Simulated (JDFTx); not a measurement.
# HgS (Fm-3m) in JDFTx: reference runs, part 2 of 2

JDFTx 1.7.0 (patched build). The steps go on from the part before.

### 3 Single point, PBE (atoms moved at random, drawn with an rms of 0.05 Å)

File HgS.in:

```
lattice \
    0.0000000000     5.2737815282     5.2737815282 \
    5.2737815282     0.0000000000     5.2737815282 \
    5.2737815282     5.2737815282     0.0000000000
coords-type Lattice
ion Hg    -0.0129160000     0.0057010000     0.0006570000 1
ion S      0.5042100000     0.4931330000     0.5037080000 1

ion-species pseudo/Hg.upf
ion-species pseudo/S.upf
elec-cutoff 33 264
elec-ex-corr gga-PBE
kpoint-folding 8 8 8
elec-smearing Fermi 0.0018374661
elec-n-bands 19
electronic-SCF nIterations 100 energyDiffThreshold 1e-09
electronic-minimize nIterations 30 energyDiffThreshold 1e-7
converge-empty-states yes
forces-output-coords Cartesian

dump-name run.$VAR
dump End Ecomponents EigStats BandEigs Kpoints Forces Stress ElecDensity Dtot KEdensity
```

Potentials or basis: PseudoDojo-SR-PBE-0.5-standard.

Run with:

```console
> jdftx -c 1 -i HgS.in -o HgS.out
```

The log of the run:

```text
*************** JDFTx 1.7.0 (patched build) ***************

Input parsed successfully to the following command list (including defaults):
[... the input with its defaults ...]

---------- Setting up symmetries ----------

Found 48 point-group symmetries of the bravais lattice
Found 1 space-group symmetries with basis
Applied RMS atom displacement 0 bohrs to make symmetries exact.

---------- Initializing the Grid ----------
R =
[            0      5.27378      5.27378  ]
[      5.27378            0      5.27378  ]
[      5.27378      5.27378            0  ]
unit cell volume = 293.357
G =
[    -0.5957     0.5957     0.5957  ]
[     0.5957    -0.5957     0.5957  ]
[     0.5957     0.5957    -0.5957  ]
Minimum fftbox size, Smin = [  56  56  56  ]
Chosen fftbox size, S = [  56  56  56  ]

---------- Initializing tighter grid for wavefunction operations ----------
R =
[            0      5.27378      5.27378  ]
[      5.27378            0      5.27378  ]
[      5.27378      5.27378            0  ]
unit cell volume = 293.357
G =
[    -0.5957     0.5957     0.5957  ]
[     0.5957    -0.5957     0.5957  ]
[     0.5957     0.5957    -0.5957  ]
Minimum fftbox size, Smin = [  40  40  40  ]
Chosen fftbox size, S = [  40  40  40  ]

---------- Exchange Correlation functional ----------
Initalized PBE GGA exchange.
Initalized PBE GGA correlation.

---------- Setting up pseudopotentials ----------
Width of ionic core gaussian charges (only for fluid interactions / plotting) set to 0

Reading pseudopotential file 'pseudo/Hg.upf':
  'Hg' pseudopotential, 'PBE' functional
  Generated using ONCVPSP code by D. R. Hamann
  20 valence electrons, 4 orbitals, 7 projectors, 1001 radial grid points, with lMax = 3
    5S    l: 0   occupation:  2.0   eigenvalue: -4.343127
    5P    l: 1   occupation:  6.0   eigenvalue: -2.444413
    5D    l: 2   occupation: 10.0   eigenvalue: -0.362364
    6S    l: 0   occupation:  2.0   eigenvalue: -0.250516
  Core radius for overlap checks: 1.57 bohrs.

Reading pseudopotential file 'pseudo/S.upf':
  'S' pseudopotential, 'PBE' functional
  Generated using ONCVPSP code by D. R. Hamann
  6 valence electrons, 2 orbitals, 6 projectors, 1001 radial grid points, with lMax = 2
    3S    l: 0   occupation:  2.0   eigenvalue: -0.634163
    3P    l: 1   occupation:  4.0   eigenvalue: -0.257567
  Core radius for overlap checks: 1.43 bohrs.

Initialized 2 species with 2 total atoms.

Folded 1 k-points by 8x8x8 to 512 k-points.

---------- Setting up k-points, bands, fillings ----------
Adding inversion symmetry to k-mesh for non-inversion-symmetric unit cell.
Reduced to 260 k-points under symmetry.
Computing the number of bands and number of electrons
Calculating initial fillings.
nElectrons:  26.000000   nBands: 19   nStates: 260

----- Setting up reduced wavefunction bases (one per k-point) -----
average nbasis = 2655.572 , ideal nbasis = 2656.203

---------- Setting up ewald sum ----------
Optimum gaussian width for ewald sums = 2.395260 bohr.
Real space sum over 1331 unit cells with max indices [  5  5  5  ]
Reciprocal space sum over 2197 terms with max indices [  6  6  6  ]

---------- Allocating electronic variables ----------
Initializing wave functions:  linear combination of atomic orbitals
Note: number of bands (19) exceeds available atomic orbitals (14)
Hg pseudo-atom occupations:   s ( 2 2 )  p ( 6 )  d ( 10 )
S pseudo-atom occupations:   s ( 2 )  p ( 4 )
	FillingsUpdate:  mu: +0.444039735  nElectrons: 26.000000
LCAOMinimize: Iter:   0  F: -166.2619098776109183  |grad|_K:  1.233e-03  alpha:  1.000e+00
	FillingsUpdate:  mu: +0.395744034  nElectrons: 26.000000
LCAOMinimize: Iter:   1  F: -166.2993048846981878  |grad|_K:  7.108e-05  alpha:  4.935e-01  linmin:  2.522e-01  cgtest: -9.757e-01
	FillingsUpdate:  mu: +0.395736650  nElectrons: 26.000000
[... 9 lines of inner loops ...]
LCAOMinimize: Iter:   5  F: -166.2994260696639230  |grad|_K:  2.333e-07  alpha:  6.101e-01  linmin: -5.343e-05  cgtest:  1.461e-04
	FillingsUpdate:  mu: +0.397720990  nElectrons: 26.000000
LCAOMinimize: Iter:   6  F: -166.2994260715560983  |grad|_K:  2.666e-08  alpha:  7.405e-01  linmin: -2.242e-04  cgtest:  2.136e-04
LCAOMinimize: Converged (|Delta F|<1.000000e-06 for 2 iters).

-------- Electronic minimization -----------
Will mix electronic density at each iteration.
	FillingsUpdate:  mu: +0.397720990  nElectrons: 26.000000
	FillingsUpdate:  mu: +0.393955955  nElectrons: 26.000000
SCF: Cycle:  0   F: -166.349069965203000   dF: -4.964e-02   |Residual|: 7.166e-02   |deigs|: 1.224e-01
	FillingsUpdate:  mu: +0.380621202  nElectrons: 26.000000
SCF: Cycle:  1   F: -166.359193848150909   dF: -1.012e-02   |Residual|: 1.931e-02   |deigs|: 1.297e-02
	FillingsUpdate:  mu: +0.376869901  nElectrons: 26.000000
SCF: Cycle:  2   F: -166.359622007129531   dF: -4.282e-04   |Residual|: 5.667e-03   |deigs|: 2.697e-03
	FillingsUpdate:  mu: +0.376647687  nElectrons: 26.000000
SCF: Cycle:  3   F: -166.359638297279503   dF: -1.629e-05   |Residual|: 2.220e-03   |deigs|: 1.108e-03
	FillingsUpdate:  mu: +0.376818712  nElectrons: 26.000000
SCF: Cycle:  4   F: -166.359640153317912   dF: -1.856e-06   |Residual|: 3.803e-04   |deigs|: 3.946e-04
	FillingsUpdate:  mu: +0.376829067  nElectrons: 26.000000
SCF: Cycle:  5   F: -166.359640624550593   dF: -4.712e-07   |Residual|: 1.174e-04   |deigs|: 2.068e-04
	FillingsUpdate:  mu: +0.376854233  nElectrons: 26.000000
SCF: Cycle:  6   F: -166.359640779496317   dF: -1.549e-07   |Residual|: 4.814e-05   |deigs|: 1.537e-04
	FillingsUpdate:  mu: +0.376855871  nElectrons: 26.000000
SCF: Cycle:  7   F: -166.359640829883659   dF: -5.039e-08   |Residual|: 2.492e-05   |deigs|: 1.379e-04
	FillingsUpdate:  mu: +0.376859655  nElectrons: 26.000000
SCF: Cycle:  8   F: -166.359640849703794   dF: -1.982e-08   |Residual|: 1.241e-05   |deigs|: 1.479e-04
	FillingsUpdate:  mu: +0.376859849  nElectrons: 26.000000
SCF: Cycle:  9   F: -166.359640856173939   dF: -6.470e-09   |Residual|: 4.030e-06   |deigs|: 1.368e-04
	FillingsUpdate:  mu: +0.376860099  nElectrons: 26.000000
SCF: Cycle: 10   F: -166.359640858934341   dF: -2.760e-09   |Residual|: 3.830e-06   |deigs|: 1.760e-04
	FillingsUpdate:  mu: +0.376860431  nElectrons: 26.000000
SCF: Cycle: 11   F: -166.359640859757633   dF: -8.233e-10   |Residual|: 9.923e-07   |deigs|: 1.188e-04
	FillingsUpdate:  mu: +0.376860630  nElectrons: 26.000000
SCF: Cycle: 12   F: -166.359640860137660   dF: -3.800e-10   |Residual|: 1.654e-06   |deigs|: 1.322e-04
SCF: Converged (|Delta E|<1.000000e-09 for 2 iters).

Setting wave functions to eigenvectors of Hamiltonian
Converging empty states (this may take a while):
EmptyStates: None of the convergence criteria satisfied.
|deigs|: 1.337e-03

# Stress tensor in Cartesian coordinates [Eh/a0^3]:
[  2.36479e-05 -6.45456e-07 -1.54664e-07  ]
[ -6.45456e-07  1.80501e-05  3.01575e-07  ]
[ -1.54664e-07  3.01575e-07  2.48839e-05  ]

# Ionic positions in lattice coordinates:
ion Hg  -0.012916000000000   0.005701000000000   0.000657000000000 1
ion S   0.504210000000000   0.493133000000000   0.503708000000000 1

# Forces in Cartesian coordinates:
force Hg  -0.000743495017413   0.001638340785200   0.000355565864590 1
force S   0.000746205053461  -0.001637065719116  -0.000355101610666 1

# Energy components:
   Eewald =     -107.1467923754046865
       EH =       46.9092258336662553
     Eloc =     -145.7871438290870003
      Enl =        7.6183243831995435
      Exc =      -30.7217129115754517
 Exc_core =       11.2619871423187750
       KE =       51.5068000649249385
-------------------------------------
     Etot =     -166.3593116919576289
       TS =        0.0003291681800213
-------------------------------------
        F =     -166.3596408601376595

IonicMinimize: Iter:   0  F: -166.359640860137660  |grad|_K:  1.059e-03
IonicMinimize: None of the convergence criteria satisfied after 0 iterations.

#--- Lowdin population analysis ---
# oxidation-state Hg +1.013
# oxidation-state S -0.841

Dumping 'run.eigStats' ...
	eMin: -3.823547 at state 0 ( [ +0.000000 +0.000000 +0.000000 ] spin 0 )
	HOMO: +0.375377 at state 154 ( [ +0.250000 -0.125000 +0.000000 ] spin 0 )
	mu  : +0.376861
	LUMO: +0.377568 at state 46 ( [ +0.125000 +0.125000 +0.500000 ] spin 0 )
	eMax: +0.883456 at state 165 ( [ +0.375000 +0.000000 +0.375000 ] spin 0 )
	HOMO-LUMO gap: +0.002191
	Optical gap  : +0.039254 at state 46 ( [ +0.125000 +0.125000 +0.500000 ] spin 0 )
WARNING: the last solve of the electrons (or of bands or displaced states from it) ended unconverged.
Done!
```

Wall time 8.1 min (1 thread of Intel Xeon Platinum 8488C (Sapphire Rapids), shared host); peak memory 0.71 GiB.

What came out:

```
Free energy            : -4526.8764 eV
Pressure               : -0.7 GPa
Largest force          : 0.094 eV/Å
Band gap on the k mesh : none (metal or under the smearing width)
Loewdin charges        : Hg +1.01; S -0.84 e
```

Forces on the atoms (eV/Å):
```
Hg  -0.038  0.084  0.018
S    0.038 -0.084 -0.018
```

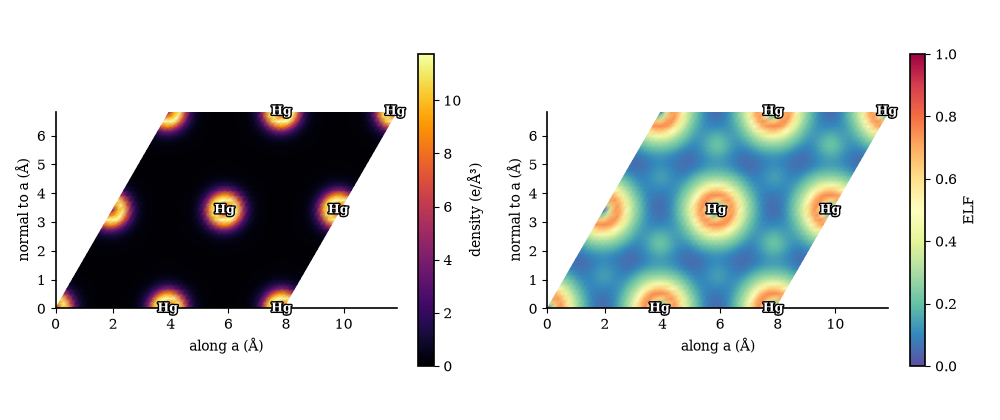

Density (left) and ELF (right) in the ac plane at y = 0.006 (fractional), which holds Hg. Only atoms in the plane are labelled. Both are smooth PAW fields of the valence electrons: close to the nuclei they are not physical.

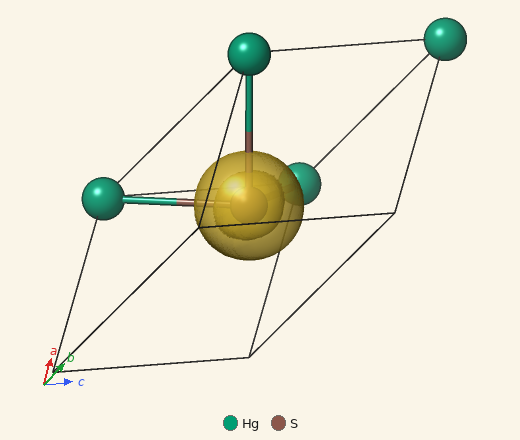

Surface of ELF = 0.80, just under the lower of the main maxima, in one cell; it is cut at the cell's faces.

The highest ELF values outside the cores: 0.86 in the shell around S, 0.8 Å from S.

Caveat: the atomic charges don't sum to the cell's charge; the empty levels aren't tightly converged.
